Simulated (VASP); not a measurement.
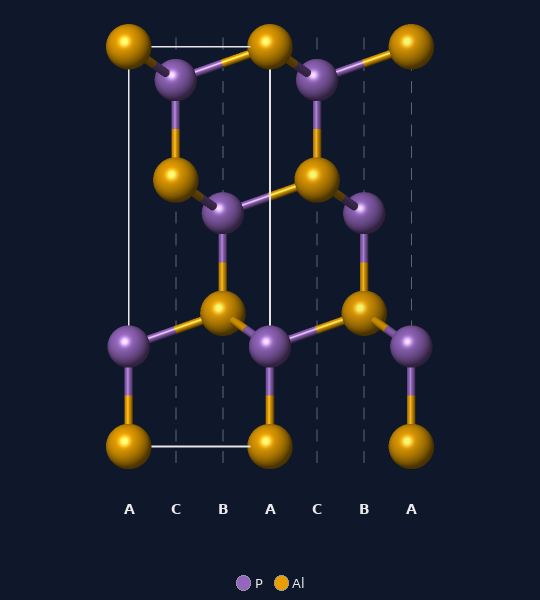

Projection along an edge of the hexagonal mesh, stacking direction [111] upwards. The dashed lines mark the three columns A (0, 0), B (1/3, 2/3) and C (2/3, 1/3). The box is the hexagonal cell of the face-centred cubic lattice. The sequence starts with the first layer at or above the cell's origin.

AlP (space group F-43m, No. 216). Coordinates: the end point of a relaxation with VASP Kohn-Sham DFT of a periodic cell, PBEsol with D3(BJ), VASP PAW PBE potentials, hard in VASP 6.6.1.

### Give the sequence of layers in one repeat, with element and column.

Al(A) – P(A) – Al(B) – P(B) – Al(C) – P(C) (six layers in 9.40 Å).

### How are the P layers alone stacked?

P layers alone: ABC, the cubic close-packed type.

### Which positions between or in the P layers do the other atoms fill?

Al: three tetrahedral sites (per hexagonal cell).

### What short polytype symbol fits?

Polytype symbol 3C, the symbol of a tetrahedral polytype (number of double layers in the repeat and lattice).

Cost: the PBEsol+D3(BJ) cell relaxation behind this (2 atoms in its input) took 81 s of wall time on one MPI rank of Intel Xeon 6975P-C (Granite Rapids). The host was shared with other jobs.
